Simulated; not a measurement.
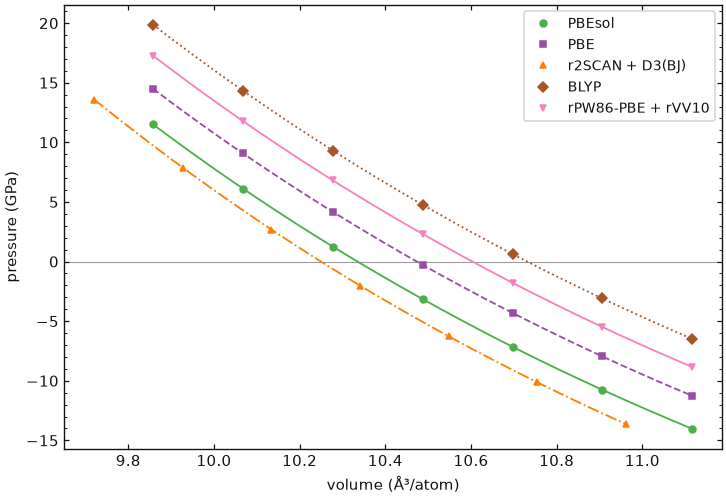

The picture above shows the pressure against volume, with one curve for each functional, for SiC (space group P6_3mc).

Method: plane-wave DFT, no spin polarisation; energies at scaled volumes of the given cell, shape and fractions fixed, counted from the fit's minimum, third-order Birch-Murnaghan fit. All runs: no spin polarisation.

```tsv
setting	value
occupations	Fermi–Dirac
smearing width	0.05 eV
```

Settings that differ: PBEsol: density cutoff 1680 eV, wave cutoff 420 eV, k mesh 10×10×2, potentials built-in PAW; PBE: density cutoff 6240 eV, wave cutoff 780 eV, k mesh 10×10×2, potentials JTH PAW; r2SCAN + D3(BJ): density cutoff 2000 eV, wave cutoff 500 eV, k mesh 10×10×5, potentials built-in PAW; BLYP: density cutoff 1680 eV, wave cutoff 420 eV, k mesh 10×10×2, potentials built-in PAW; rPW86-PBE + rVV10: density cutoff 2100 eV, wave cutoff 420 eV, k mesh 10×10×2, potentials built-in PAW.

Order the curves by fitted equilibrium volume, smallest first.

Answer. r2SCAN + D3(BJ) 10.250, PBEsol 10.335, PBE 10.473, rPW86-PBE + rVV10 10.603, BLYP 10.731 Å³/atom.

Order the curves by fitted bulk modulus, smallest first.

Answer. BLYP 197.9, rPW86-PBE + rVV10 205.5, PBE 212.6, PBEsol 221.8, r2SCAN + D3(BJ) 231.3 GPa.

For PBEsol: how does the pressure vary with volume?

Answer. It falls from 11.50 GPa at volume 9.86 Å³/atom to −14.03 GPa at 11.12 Å³/atom, and changes sign near 10.34 Å³/atom.

For PBE: what does the pressure do across the range?

Answer. It falls from 14.49 GPa at volume 9.86 Å³/atom to −11.26 GPa at 11.12 Å³/atom, and changes sign near 10.47 Å³/atom.

Note: the functional was run on potentials made for another functional (BLYP, rPW86-PBE + rVV10); the atomic fractions, and in a volume scan the shape, are frozen while scaling, which makes layered, chain and framework solids too stiff.

Run times: 33 timed runs behind this (inputs of 4 to 12 atoms) needed 11 s to 3.5 min of wall time each (median 15 s), on 2 threads of Intel Xeon at 2.5 GHz (Skylake/Cascade Lake). Of these: BLYP single point (7 runs), 11 to 16 s each; PBEsol single point (7 runs), 13 to 18 s each; PBE single point (7 runs), 24 to 41 s each; BLYP equation of state, 89 s; PBEsol equation of state, 98 s; PBE equation of state, 3.5 min. This isn't a like-for-like benchmark. The hosts were shared, so the times are rough. The program was a development build.
